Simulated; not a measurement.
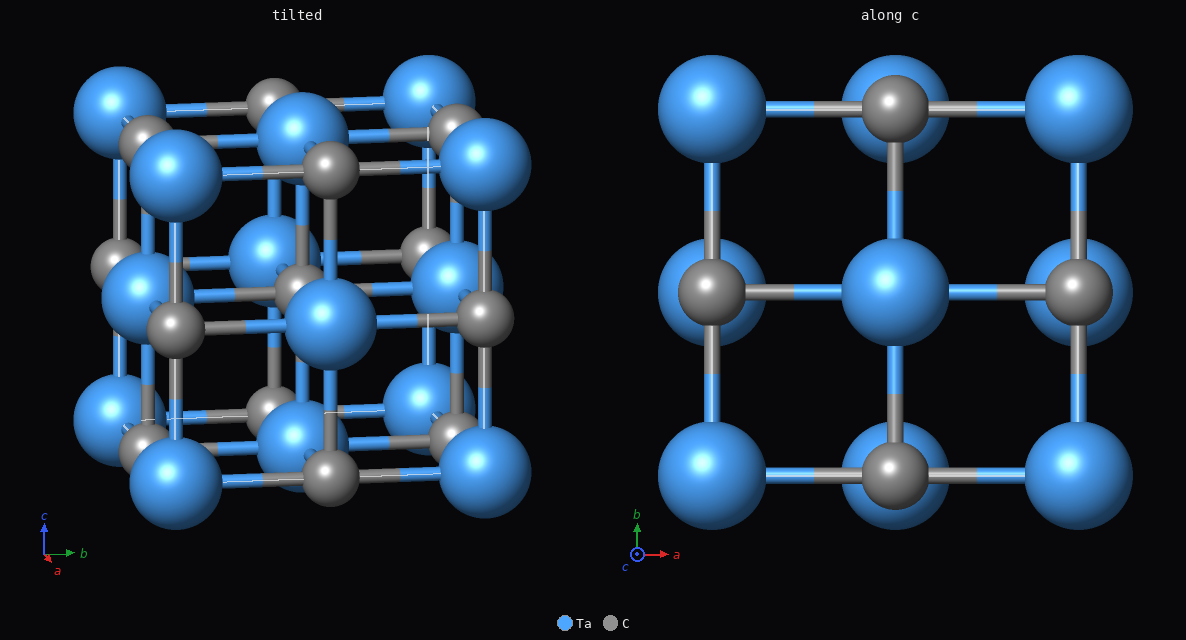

The crystal in a ball-and-stick representation, seen slightly off an axis and along the c axis. The box is the conventional unit cell; atoms on or close to its faces, edges and corners are drawn wherever they repeat. Cell: a = 4.46 Å, b = 4.46 Å, c = 4.46 Å, α = 90.00°, β = 90.00°, γ = 90.00°.

The model was built from a structure as deposited in the Crystallography Open Database. Earlier steps of the study may have refined or changed the cell and positions. The program was used for an electronic-structure calculation on it.

Caption:

Answer. Chemical formula TaC. The symmetry is that of Fm-3m (No. 225), on a face-centred cubic lattice. The structure is of the kind named rock salt (NaCl type). Atoms per cell: 8 (4 Ta, 4 C). Each Ta atom is coordinated by six C in an octahedral arrangement at about 2.2 Å. Around each C lie six Ta in an octahedral arrangement at about 2.2 Å. Not all metal-metal contacts are counted. The bonds build a three-dimensional framework.

Results below were computed with DFT r2SCAN, scalar-relativistic, plane waves, PAW; the settings were a kinetic-energy cutoff of 500 eV, k-points about 0.15 Å⁻¹ apart, Gaussian smearing of 0.1 eV, no spin polarisation.

Is the electronic structure metallic or gapped?

Answer. A metal: bands cross the Fermi level.

What net charge does each kind of atom have (Bader)?

Answer. Ta +2.01 e; C -2.01 e.

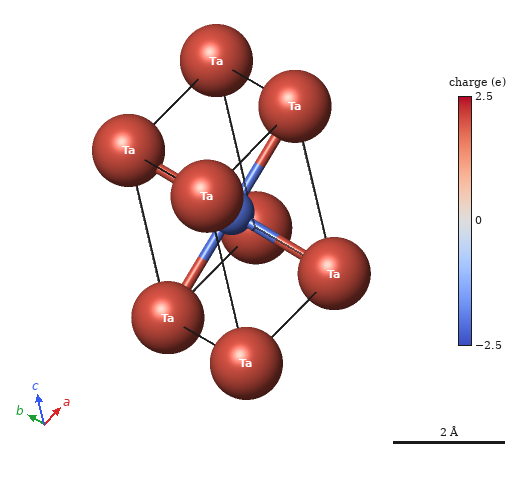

The atoms coloured by those charges. The run's cell of 2 atoms is drawn, so axes and origin can differ from the first picture.

Is the structure relaxed at this level of theory?

Answer. Yes. All forces vanish to within 0.01 eV/Å. The pressure is 0.0 GPa, close to zero.

Run time: the r2SCAN single point behind this (2 atoms in its input) took 38 s (wall time) on one thread of Intel Xeon Platinum 8259CL (Skylake/Cascade Lake), with a peak memory of 0.47 GiB. The command was `dft run input.yaml --threads 1 --pin off --max-ram 2560MiB --backend cpu --events-out ev --progress --plain --runs-dir out`. The host was shared with other jobs. The program was a development build.
